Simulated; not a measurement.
## Geometry relaxation of W (part 2 of 4)

The same run, continued: W (slab, 17 atoms in the cell); DFT PBE+D3(BJ), scalar-relativistic, plane waves, PAW, spin-polarised; cutoff 420 eV, 6×6×1 k-mesh, Gaussian smearing of 0.1 eV, collinear spins. The structure derives from an entry of the Crystallography Open Database. The input holds or restrains some coordinates.

Geometry of the input (Å; fractional positions):
```
5.4724  0.0000  0.0000
-1.8241  5.1594  0.0000
0.0000  0.0000  25.7023
W  0.2500  0.2500  0.3307
W  0.2500  0.7500  0.3307
W  0.7500  0.2500  0.3307
W  0.7500  0.7500  0.3307
W  0.5000  0.5000  0.4176
W  0.5000  0.0000  0.4176
W  -0.0000  0.5000  0.4176
W  0.0000  0.0000  0.4176
W  0.7500  0.7500  0.5050
W  0.7500  0.2500  0.5050
W  0.2500  0.7500  0.5050
W  0.2500  0.2500  0.5050
W  0.0000  0.0000  0.5896
W  -0.0000  0.5000  0.5896
W  0.5000  0.0000  0.5896
W  0.5000  0.5000  0.5896
W  -0.0000  0.7500  0.7040
```

**Output, continued**
```
SCF iter   1: F=—  HF=-176536.770510 eV  |F-HF|=—  |Δ(HF+E_count)|=         —  Δρ=2.01e-3 (↑2.01e-3 ↓1.79e-3)  dr2=3.13e-2  dr2_m=1.92e-2  M=0.007 μB ∫|m|=0.043 μB  β_m=0.30  ethr=9.42e-5  p=0.209 e·Å  D=5.21e-2 V/Å  ΔV_dip=-1.34 eV  dr2_dipole=1.06e-3  V_vac-E_F(+/−)=3.54/4.88 eV  ⟨swp⟩=2.1  Hψ=10500  notcnv=0  defer=664
efield: sawtooth ramp at fractional position 0.9674 (handed on by an earlier solve), width 0.1000; the density the first Hamiltonian is built on has a dipole p = 0.209 e·Å; the dipole correction subtracts the counter field D = 5.21e-2 V/Å, which shifts the + side's vacuum level by -1.34 eV against the − side's; the planar-averaged density in the ramp window peaks in size at 2.5e-6 e/Å³
preconditioner: auto → LDOS  [metal: Δε(μ)=0.003 eV  Ē_g=4.656 eV  σ=0.100 eV  W_gap=0.02  n_scr=88 (ndim 8)  ℏωp=13.9 eV  f_vac=0.548  D(μ)=10.73/eV (n_scr^D=62)]
spin=Collinear: LDOS preconditioning applied to the charge; magnetization (m = ρ↑ − ρ↓) channel mixes plain (no charge-response kernel on spin).
SCF iter   2: F=—  HF=-176536.774242 eV  |F-HF|=—  |Δ(HF+E_count)|=   3.73e-3  Δρ=1.43e-3 (↑1.43e-3 ↓1.25e-3)  dr2=7.47e-3  dr2_m=1.01e-2  M=0.006 μB ∫|m|=0.035 μB  β_m=0.56  ethr=1.32e-5  p=0.209 e·Å  D=5.21e-2 V/Å  ΔV_dip=-1.34 eV  dr2_dipole=5.09e-5  V_vac-E_F(+/−)=3.54/4.88 eV  ⟨swp⟩=2.0  Hψ=7708  notcnv=0  defer=663
density mixer auto → msr1: a metal under ldos (density of states about μ 1.38 of a free-electron gas's, 126 screened modes)
SCF iter   3: F=—  HF=-176536.780359 eV  |F-HF|=—  |Δ(HF+E_count)|=   6.12e-3  Δρ=3.68e-4 (↑3.15e-4 ↓3.68e-4)  dr2=1.05e-3  dr2_m=6.54e-4  M=0.004 μB ∫|m|=0.016 μB  β_m=0.59  ethr=3.14e-6  p=0.213 e·Å  D=5.30e-2 V/Å  ΔV_dip=-1.36 eV  dr2_dipole=2.33e-7  V_vac-E_F(+/−)=3.52/4.88 eV  ⟨swp⟩=2.2  Hψ=10119  notcnv=0  defer=664
SCF iter   4: F=—  HF=-176536.780738 eV  |F-HF|=—  |Δ(HF+E_count)|=   3.79e-4  Δρ=6.00e-5 (↑6.00e-5 ↓4.13e-5)  dr2=8.79e-5  dr2_m=1.02e-5  M=0.003 μB ∫|m|=0.010 μB  β_m=0.56  ethr=4.42e-7  p=0.214 e·Å  D=5.33e-2 V/Å  ΔV_dip=-1.37 eV  dr2_dipole=4.31e-6  V_vac-E_F(+/−)=3.51/4.88 eV  ⟨swp⟩=2.9  Hψ=10836  notcnv=0  defer=663
SCF iter   5: F=—  HF=-176536.780741 eV  |F-HF|=—  |Δ(HF+E_count)|=   2.93e-6  Δρ=2.40e-5 (↑2.40e-5 ↓2.33e-5)  dr2=7.36e-6  dr2_m=2.63e-6  M=0.002 μB ∫|m|=0.007 μB  β_m=0.70  ethr=3.69e-8  p=0.214 e·Å  D=5.35e-2 V/Å  ΔV_dip=-1.37 eV  dr2_dipole=3.29e-6  V_vac-E_F(+/−)=3.51/4.88 eV  ⟨swp⟩=3.0  Hψ=10704  notcnv=0  defer=663
SCF iter   6: F=—  HF=-176536.780752 eV  |F-HF|=—  |Δ(HF+E_count)|=   1.11e-5  Δρ=1.24e-5 (↑1.17e-5 ↓1.24e-5)  dr2=2.26e-6  dr2_m=7.69e-7  M=0.001 μB ∫|m|=0.004 μB  β_m=0.73  ethr=3.09e-9  p=0.215 e·Å  D=5.36e-2 V/Å  ΔV_dip=-1.38 eV  dr2_dipole=3.79e-7  V_vac-E_F(+/−)=3.51/4.89 eV  ⟨swp⟩=3.0  Hψ=11449  notcnv=0  defer=663
SCF iter   7: F=—  HF=-176536.780754 eV  |F-HF|=—  |Δ(HF+E_count)|=   2.40e-6  Δρ=5.71e-6 (↑5.71e-6 ↓5.35e-6)  dr2=2.28e-7  dr2_m=1.86e-7  M=0.001 μB ∫|m|=0.002 μB  β_m=0.82  ethr=9.48e-10  p=0.215 e·Å  D=5.37e-2 V/Å  ΔV_dip=-1.38 eV  dr2_dipole=3.07e-8  V_vac-E_F(+/−)=3.51/4.89 eV  ⟨swp⟩=3.0  Hψ=11377  notcnv=0  defer=663
SCF iter   8: F=—  HF=-176536.780755 eV  |F-HF|=—  |Δ(HF+E_count)|=   3.59e-7  Δρ=2.15e-6 (↑2.07e-6 ↓2.15e-6)  dr2=1.32e-7  dr2_m=1.89e-8  M=0.000 μB ∫|m|=0.001 μB  β_m=0.77  ethr=9.59e-11  p=0.215 e·Å  D=5.37e-2 V/Å  ΔV_dip=-1.38 eV  dr2_dipole=8.00e-12  V_vac-E_F(+/−)=3.51/4.89 eV  ⟨swp⟩=3.2  Hψ=12269  notcnv=0  defer=663
iter 9 did not close the SCF: its close was put off for a magnetic moment that had not settled (scf_convergence_deferred on its scf_iter line)
SCF iter   9: F=-176536.780755 eV  HF=-176536.780755 eV  |F-HF|=9.02e-10  |Δ(HF+E_count)|=   5.30e-8  Δρ=8.01e-7 (↑6.99e-7 ↓8.01e-7)  dr2=1.48e-8  dr2_m=2.65e-9  M=0.000 μB ∫|m|=0.000 μB  β_m=0.81  ethr=4.20e-11  p=0.215 e·Å  D=5.37e-2 V/Å  ΔV_dip=-1.38 eV  dr2_dipole=1.70e-9  V_vac-E_F(+/−)=3.51/4.89 eV  ⟨swp⟩=20.5  Hψ=51057  notcnv=0
iter 10 did not close the SCF: its close was put off for a magnetic moment that had not settled (scf_convergence_deferred on its scf_iter line)
SCF iter  10: F=-176536.780755 eV  HF=-176536.780755 eV  |F-HF|=2.04e-10  |Δ(HF+E_count)|=   1.33e-8  Δρ=2.69e-7 (↑2.69e-7 ↓2.50e-7)  dr2=1.75e-9  dr2_m=2.77e-10  M=0.000 μB ∫|m|=0.000 μB  β_m=0.78  ethr=6.21e-12  p=0.215 e·Å  D=5.37e-2 V/Å  ΔV_dip=-1.38 eV  dr2_dipole=5.76e-11  V_vac-E_F(+/−)=3.51/4.89 eV  ⟨swp⟩=8.2  Hψ=38169  notcnv=0
SCF iter  11: F=-176536.780755 eV  HF=-176536.780755 eV  |F-HF|=2.91e-10  |Δ(HF+E_count)|=   1.28e-9  Δρ=1.25e-7 (↑1.25e-7 ↓1.21e-7)  dr2=4.18e-10  dr2_m=5.89e-11  M=0.000 μB ∫|m|=0.000 μB  ethr=1.00e-12  p=0.215 e·Å  D=5.37e-2 V/Å  ΔV_dip=-1.38 eV  dr2_dipole=1.19e-12  V_vac-E_F(+/−)=3.51/4.89 eV  ⟨swp⟩=7.2  Hψ=36058  notcnv=0
the starting moments were not kept: the SCF closed with an absolute magnetisation of 5.2e-5 μB, where they sum to 4 μB in size (1 site). That is at most 0.1 of that sum. Measured as dr2_m measures the in/out step, that magnetisation stands 8.8e-11 eV from none, at or under the dr2_threshold of 1.0e-7 eV: it is no larger than a step whose dr2_m would equal this threshold.
SCF 9 converged in 11 iterations: F = -176536.780755 eV  dr2 = 4.18e-10
relax step   9: F+E_penalty+E_count = -176536.78075474 eV  Δ(F+E_penalty+E_count) = -3.172e-3 eV  max|allowed force component| = 1.084e-2 eV/Å  Δτ_max = 0.0149 Å  (11 SCF iters, accepted)
```

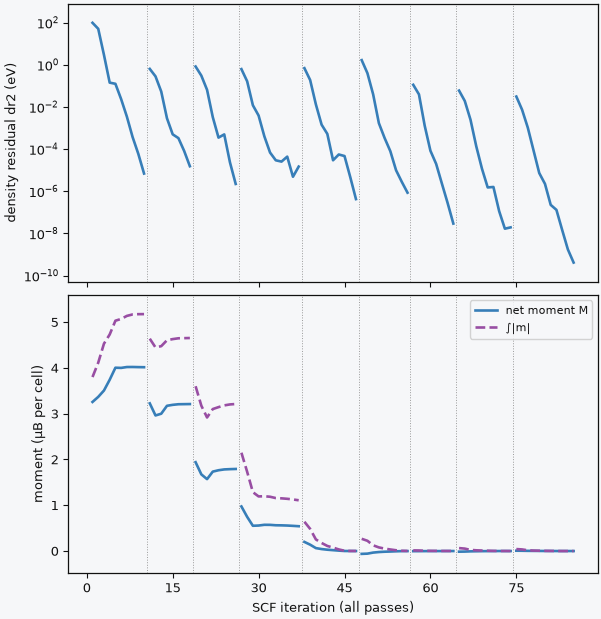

*Convergence of the self-consistent field: density residual dr2 and magnetic moment against the SCF iteration. The dotted lines part the SCF passes of the relaxation: geometry steps, rejected trials and re-solves on a re-selected basis.*

The 9 passes take 8 to 11 iterations each, 85 in all. The net moment goes from 3.3 to 0.0 μB per cell, with excursions between −0.1 and 4.0 on the way, and ∫|m| falls to zero.

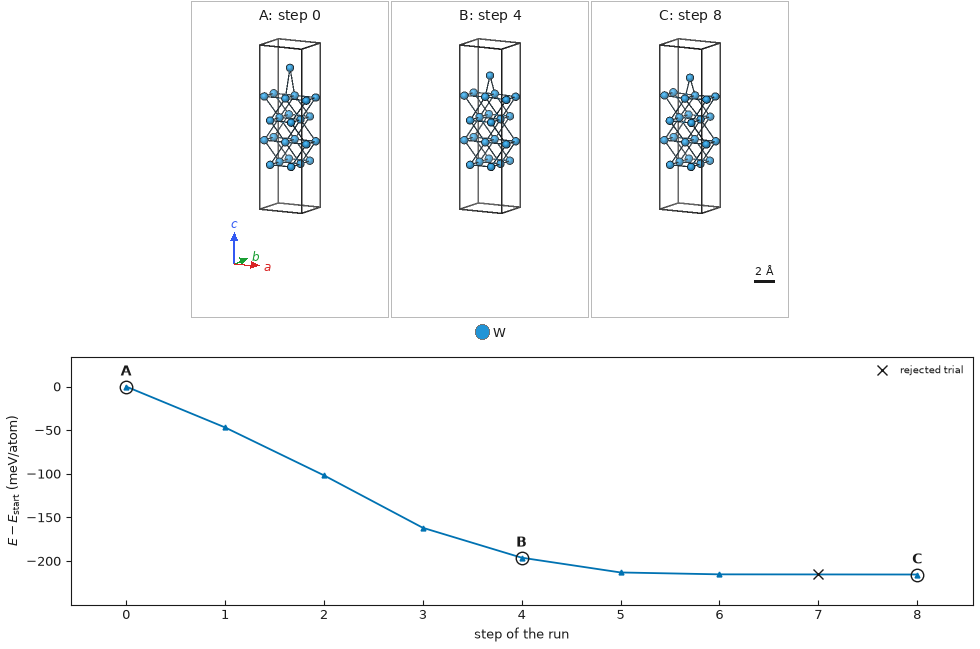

*Frames of the restrained relaxation (ball-and-stick view of the cell of the calculation, with the vacuum cut short (origin shifted), seen slightly off an axis) above the curves, on which the letters mark them (the first geometry is step 0 here and step 1 in the log).*

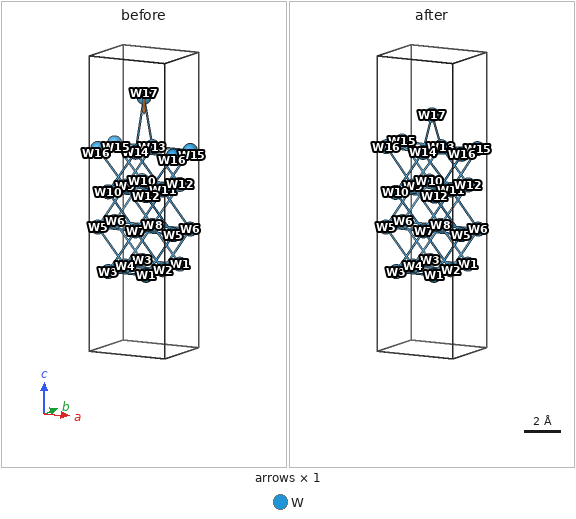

*Before (left) and after (right) the restrained relaxation, at one scale (ball-and-stick view of the cell of the calculation, with the vacuum cut short (origin shifted), seen slightly off an axis). The orange arrows give the displacements, at true length.*

The energy falls by 215 meV per atom in 8 geometry steps. The largest force component left free by the constraints goes from 2.8 to 0.011 eV/Å. The line search rejected the trial step at point 7 (counted from 0) and went back. The atom that moves furthest is W17 (1.00 Å). The lattice vectors keep their values. Among the contacts that change: W13–W17 3.243 → 2.402 Å, W10–W15 2.688 → 2.796 Å, W13–W14 2.736 → 2.813 Å, W11–W15 2.688 → 2.737 Å. Among the angles that change: W13–W17–W14 49.9° → 71.7°, W13–W15–W13 180.0° → 174.7°, W10–W15–W11 72.0° → 68.4°. (Atoms are counted from 1 in the order of the input.)

```
WARN: The input density's exchange-correlation potential varies sharply where the density is thin. Do not read a vacuum level from v_tot or v_xc, or from such a field of the output density. On a cell that repeats whose density bears no net charge and no dipole along the vacuum's axis use v_es (v_loc + v_h of the components); under efield.dipole_correction with no amplitude use v_es + v_field, which holds any external_charges[].barrier, or the levels of the report's work_function block, which leave it out; under a non-zero efield.amplitude the vacuum is tilted and has no level; on a cell that repeats and bears such a dipole with no correction it is tilted too, and efield.dipole_correction with no amplitude gives each side of its ramp a level where efield: is served; in a cell that repeats whose density bears a net charge (total_charge, or a fill off its count) it is curved and has none; of a slab under crystal.periodic whose density bears no net charge use v_es, which has a level on each side, short of where the two are joined; of another it falls or rises all the way out and has none; of a slab beside external_charges read slab_vacuum_level instead, which it has where they leave it neutral. The grid or the basis barely resolves most such structure, and the values can differ between equally converged runs; as a rule a tighter scf.convergence.dr2_threshold does not remove it. Where the density itself ripples (under the LDA too) a higher basis.ecutwfc lessens it. The files hold the spikes' plane waves up to the density's cutoff. Files: v_tot and the like, and their columns of v_z.tsv (output.write_potential); v_xc and the like, and their columns of v_comp_z.tsv (output.write_potential_components); where files of the output density stand in their place, no point of their own thin density is over the threshold below, and this is of outcome.potential() and, of a run that writes arrays (npy), the arrays of these names. Measured: with its Gaussian average of σ = 0.25 Å subtracted twice, the exchange-correlation potential is over 0.1 eV at 9 of the grid points where the equally averaged density (valence and model cores) is under 1e-3 e/Å³, and 0.190 eV at the most among them, at an averaged density of 1.5e-8 e/Å³. See output.write_potential in the manual, Limitations
SCF converged after 11 iterations
Magnetization: 0.0000 μB (119.0000 up, 119.0000 down)
Absolute magnetization: 0.0001 μB (∫|ρ↑−ρ↓|, with the PAW one-centre terms)
Spin contamination: 0.0000 ħ² per cell (⟨S²⟩ above its minimum at these occupations)
Per-site moments (μB) at R_I (Å): [(-6.234969927686023e-7, 1.1286818085675), (7.423027534960025e-7, 1.1286818085675001), (-6.234969927607728e-7, 1.1286818085675), (7.423027534592358e-7, 1.1286818085675001), (-3.8811499898642235e-7, 1.1157661663319904), (-3.881149990660368e-7, 1.1157661663319904), (1.1481692967086778e-7, 1.1286818085675), (1.1481692948186292e-7, 1.1286818085675001), (-1.2922665860239376e-7, 1.120420201759654), (1.4154462249421488e-6, 1.113300939903598), (-1.292266585488799e-7, 1.120420201759654), (1.4154462249893754e-6, 1.1133009399035978), (-2.6576081891666115e-6, 0.990830433590828), (-2.6576081890260303e-6, 0.9908304335908282), (1.985288070661977e-6, 1.1132899975379904), (1.985288070673792e-6, 1.1132899975379902), (9.407290291979385e-6, 0.990830433590828)]
Free energy (F): -176536.780755 eV
Harris-Foulkes:  -176536.780755 eV  (|F-HF|=2.91e-10)
Internal energy: -176536.727255 eV  (E = F + TS)
E sigma→0 (E₀):  -176536.754005 eV
Entropy (-TS):   -0.053500 eV (-3.147 meV/atom)
Fermi energy:    5.827999 eV
Dipole field:    D = 0.053682 V/Å  (p = 0.215288 e·Å, saw-weighted, corrected)
Work function:   Φ+ = 3.5058 eV   Φ− = 4.8855 eV
Levels:          The Fermi level and band energies are counted from a zero that moves with the ramp; work functions are not
--- Per-component energies (eV) ---
  E_band       = -5325.980032
  E_kinetic    = 7624.379560
  E_local      = -319796.352549  (includes V_loc(G=0)·N_el)
  E_nonlocal   = 23.010749
  E_hartree    = 156484.782140
  E_xc         = -4520.113584
  E_vxc        = -4035.796275  (∫ρ·V_xc dr)
  E_paw        = -145563.732310  (= ΣΔE_a)
  E_vpaw       = -2125.321384  (= ΣTr[D̂ρ^β])
  E_aug_tail   = -0.000995  (compensation charges beyond the density's cutoff)
  E_efield     = 0.005779  (sawtooth field / dipole correction)
  E_vefield    = 14.537206  (∫n·V_field dr)
  E_ewald      = 129219.953657
  E_disp       = -8.659701  (pairwise vdW)
  E_smearing   = -0.053500  (= −TS)
  E_closure    = 0.000000  (closes the sum)
  Σ components = -176536.780755   (vs F -176536.780755, Δ=0.00e0)
--- Forces (eV/Å), atoms counted from 1 ---
  atom   1  W     -0.01992314    -0.02463345     0.54493251
  atom   2  W     -0.01640240    -0.08586837     0.46629996
  atom   3  W      0.01992314     0.02463345     0.54493251
  atom   4  W      0.01640240     0.08586837     0.46629996
  atom   5  W     -0.09302335     0.10650983    -0.45235239
  atom   6  W      0.09302335    -0.10650983    -0.45235239
  atom   7  W     -0.06207709    -0.01832969    -0.55445471
  atom   8  W      0.06207709     0.01832969    -0.55445471
  atom   9  W      0.00601841     0.01083565     0.00696078
  atom  10  W     -0.00428703     0.00814021    -0.00182201
  atom  11  W     -0.00601841    -0.01083565     0.00696078
  atom  12  W      0.00428703    -0.00814021    -0.00182201
  atom  13  W     -0.00134099    -0.00077640    -0.00347870
  atom  14  W      0.00134099     0.00077640    -0.00347870
  atom  15  W      0.00181819    -0.00514820    -0.00099089
  atom  16  W     -0.00181819     0.00514820    -0.00099089
  atom  17  W      0.00000000     0.00000000    -0.01019197
  max |Σ_I F_I| component: 2.88e-6 eV/Å
--- Band table (eV; the first three rows and the last of 40) ---
  k-point 0 ↑: bands = ["-68.2663", "-68.2349", "-68.2021", "-68.1450", "-68.1450", "-68.1275", "-68.1067", "-68.1057", "-68.0601", "-68.0592", "-68.0590", "-68.0587", "-68.0083", "-67.9951", "-67.9084", "-67.6875", "-67.6786", "-33.1689", "-33.1091", "-33.0997", "-33.0829", "-33.0451", "-33.0301", "-32.9874", "-32.9523", "-32.8502", "-32.8459", "-32.8195", "-32.8157", "-32.7522", "-32.7129", "-32.6849", "-32.6763", "-32.5495", "-32.5460", "-32.4919", "-32.4430", "-32.3978", "-32.3847", "-32.3705", "-32.3032", "-32.2868", "-32.2812", "-32.2668", "-32.2647", "-32.2456", "-32.2046", "-32.1751", "-32.1560", "-32.0414", "-31.9898", "-31.9810", "-31.9566", "-31.9511", "-31.9258", "-31.9130", "-31.9060", "-31.8956", "-31.8444", "-31.8097", "-31.8022", "-31.8020", "-31.7209", "-31.7019", "-31.7002", "-31.6223", "-31.4364", "-31.3617", "-3.2448", "-1.8471", "-0.5599", "-0.3107", "-0.0352", "-0.0220", "-0.0047", "0.0181", "0.0309", "0.3081", "0.4408", "0.8893", "0.9118", "1.0844", "1.1474", "1.1508", "1.2313", "1.7105", "2.3435", "2.4128", "2.4608", "2.4909", "2.5002", "2.6729", "2.7211", "2.7575", "2.8723", "2.8772", "3.0242", "3.1902", "3.5395", "3.8124", "3.9399", "4.1378", "4.2125", "4.2687", "4.2963", "4.4388", "4.5055", "4.5467", "4.8223", "4.8876", "5.2491", "5.3006", "5.4543", "5.6440", "5.7119", "6.1196", "6.3926", "6.6159", "6.6377", "6.7477", "6.8906", "6.9954", "7.1386", "7.4097", "7.4567", "7.5511", "7.5589", "7.6794", "7.7749", "7.7814", "7.8384", "7.8601", "8.0019", "8.0655", "8.0845", "8.1134", "8.1217", "8.1829", "8.3325", "8.3814", "8.3891", "8.5427", "8.6400", "8.6742", "8.8706", "8.9371"]
```

Cost: a run of the PBE+D3(BJ) relaxation behind this (17 atoms in its input) took 27 min (wall time) on 4 threads of Intel Xeon Platinum 8375C (Ice Lake), with a peak memory of 4.3 GiB. Launch command: `dft run input.yaml --threads 4 --pin off --max-ram 10240MiB --backend cpu --events-out ev --progress --plain --runs-dir out`. The host was shared, and the program was a development build.
